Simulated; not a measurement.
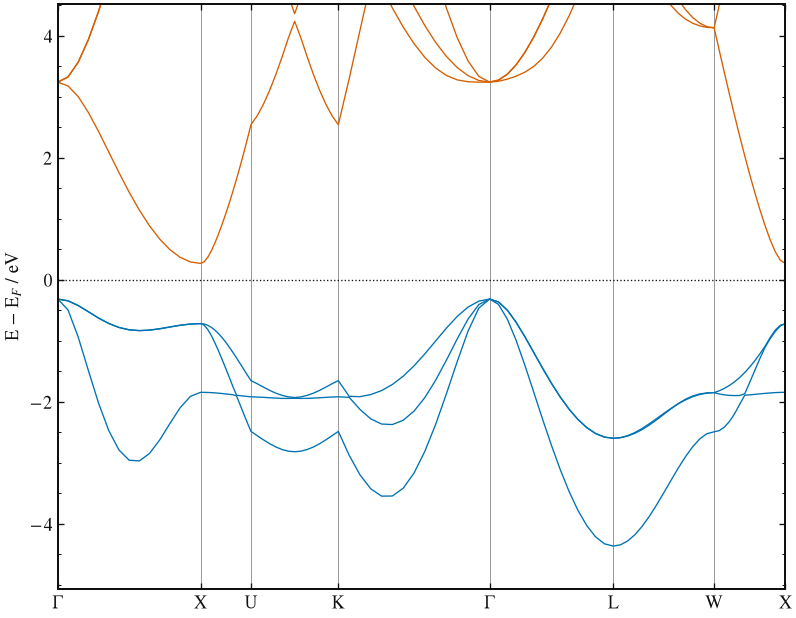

Band structure. Energies are counted from the Fermi level. The path runs straight from each named point to the next.

**Which system does the plot belong to?**
A. RbBr, space group P6_3/mmc, 4 atoms in the cell; PBE
B. YN, space group Fm-3m, 2 atoms in the cell; r2SCAN
C. Si₂Mo, space group I4/mmm, 3 atoms in the cell; PBE

B. A semiconductor. The gap along this path is 0.58 eV and indirect, from the valence-band top at Γ to the conduction-band bottom at X; the smallest direct gap is 0.99 eV, at X. Three bands meet at the valence-band top at Γ: it is triply degenerate (spin aside). The direct gaps are 3.55 eV at Γ, 4.19 eV at U and 0.99 eV at X. A face-centred cubic lattice: the path Γ–X–U–K–Γ–L–W–X runs through the special points of its Brillouin zone.

Method: DFT, r2SCAN, all-electron LAPW, scalar-relativistic, no spin polarisation, 13×13×13 k mesh.

Cost: 3 timed runs behind this (inputs of 2 to 4 atoms) took 35 to 53 s of wall time each, on one thread of various Arm Neoverse and Intel Xeon processors. The hosts were shared, and the program was a development build.
